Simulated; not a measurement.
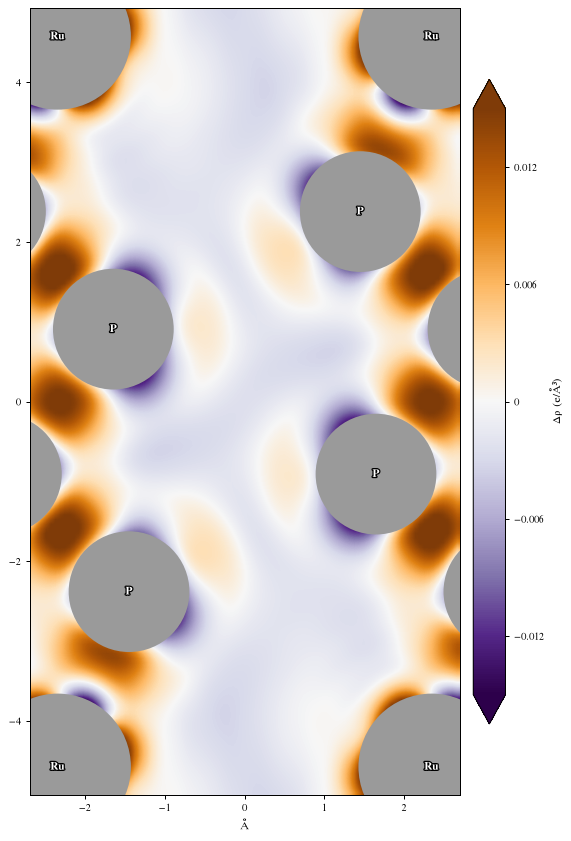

P4Ru: difference of two self-consistent densities at the same geometry, ρ(r2SCAN) − ρ(PBE), on the (101) plane of the conventional cell. Grey discs cover the cores, where the PAW densities can't be compared. Cores are masked to 0.8 Å (P) and 0.9 Å (Ru).

Space group P2_1/c; not relaxed (largest force 0.3 eV/Å). The cell comes from a database of computed structures, not from a measurement.

Both runs: unnamed code, scalar-relativistic, plane waves and PAW, same cutoff, k-points and PAW files (made with PBE).

What differs between the two levels of theory?

Answer. Against PBE, and outside the masked cores, the largest gain, 0.017 e/Å³, lies 1.1 Å from a phosphorus nucleus, and the largest loss lies at the edge of the masked core of Ru. Bader charges are P −0.04 and Ru +0.15 e with PBE and P −0.05 and Ru +0.20 e with r2SCAN. At this volume the pressure is 2 GPa with PBE and 1 GPa with r2SCAN. The gap on the mesh is 0.79 eV with PBE and 0.99 eV with r2SCAN.

Timing: of two timed runs behind this (inputs of 10 atoms), the shorter took 1.8 min of wall time and the longer 2.2 min, on 2 threads of Arm Neoverse V1. The hosts were shared, and the program was a development build.
